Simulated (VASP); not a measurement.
System: rutile-type SiO$_{2}$, space group P4_2/mnm, 6 atoms in the cell.

```cif
data_structure
_symmetry_space_group_name_H-M 'P4_2/mnm'
_symmetry_Int_Tables_number 136
_cell_length_a 4.2332
_cell_length_b 4.2332
_cell_length_c 2.6935
_cell_angle_alpha 90.000
_cell_angle_beta 90.000
_cell_angle_gamma 90.000
_cell_volume 48.27
loop_
_atom_site_label
_atom_site_type_symbol
_atom_site_symmetry_multiplicity
_atom_site_Wyckoff_symbol
_atom_site_fract_x
_atom_site_fract_y
_atom_site_fract_z
_atom_site_occupancy
Si1 Si 2 a 0.00000 0.00000 0.00000 1
O1 O 4 f 0.80684 0.19316 0.50000 1
```

Method: r2SCAN, VASP PAW PBE potentials, release 64 (Si, O), no spin polarisation, no spin-orbit coupling, 6×6×10 k mesh, 520 eV cutoff (VASP 6.6.1).

Predict the main features of the band structure and density of states. The path is Γ–X–M–Γ–Z–R–A–Z|X–R|M–A.

The bands leave a gap. The gap along this path is 5.96 eV and direct: both edges lie at Γ. The top valence level at Γ is a single band, not degenerate (spin aside). The direct gaps are 5.96 eV at Γ and 9.32 eV at A.

The PAW data sets were made with another functional. LDA, GGA and most meta-GGA functionals understate gaps. The cell is at −9 GPa in this functional. The usual form of SiO2 is α-quartz.

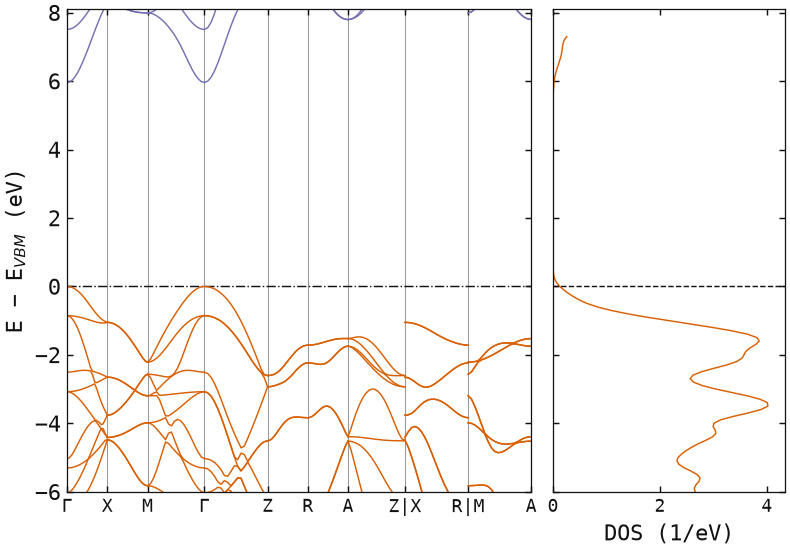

Band structure and density of states. Energies are counted from the top of the valence band. The DOS curve is built from the levels of the k mesh with Gaussians 0.55 eV wide, which also blur the band edges; ripples of that width can come from the mesh.

The r2SCAN band structure behind this (6 atoms in its input) took 64 s of wall time on 2 MPI ranks of Intel Xeon 6975P-C (Granite Rapids). Command: `mpirun -np 2 vasp_std > vasp.out`. The host was shared with other jobs, which can slow a run.
